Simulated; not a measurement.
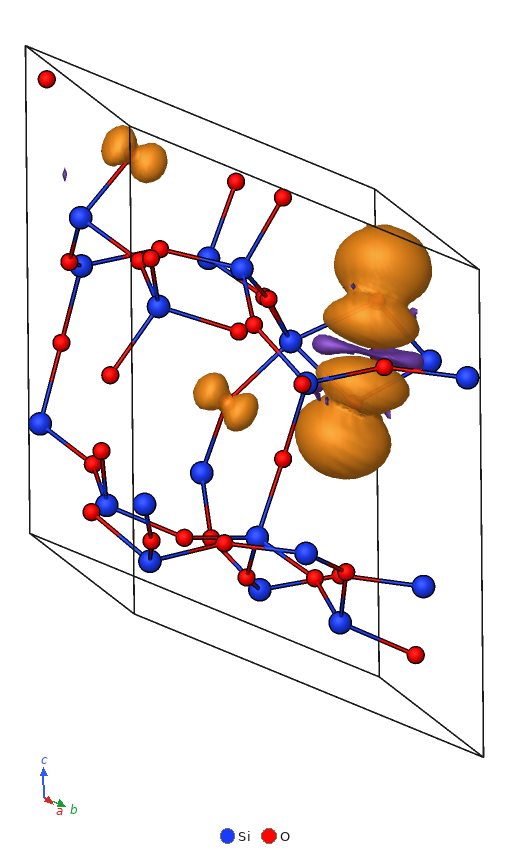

The picture shows: Si$_{16}$O$_{33}$ (cell charge −1, with a compensating background) (cell with a defect). Isosurfaces of the spin density at +0.008 (orange) and −0.008 e/Å³ (purple), seen at an oblique angle. Sticks mark near contacts.

Spin-polarised.

Theory: DFT PBE, scalar-relativistic, plane waves, PAW.

Si$_{16}$O$_{33}$ (cell charge −1, with a compensating background) (cell with a defect), 49 atoms, a = 10.10 Å, b = 10.10 Å, c = 10.10 Å, α = 90.72°, β = 119.58°, γ = 119.58°.

Where is the spin, and how is it ordered?

The largest spin moments sit on O: +0.4 μB (×2) in one cell of 49 atoms: parallel main moments (a ferromagnetic arrangement) in this solution. The cell of the calculation (49 atoms) carries 1.0 μB of net spin moment.

Time and hardware: the PBE relaxation behind this (49 atoms in its input) took 5.9 min on 4 threads of AMD EPYC 9R45 (Zen 5), with a peak memory of 3.1 GiB. The host was shared, so the time is rough. The program was a development build.
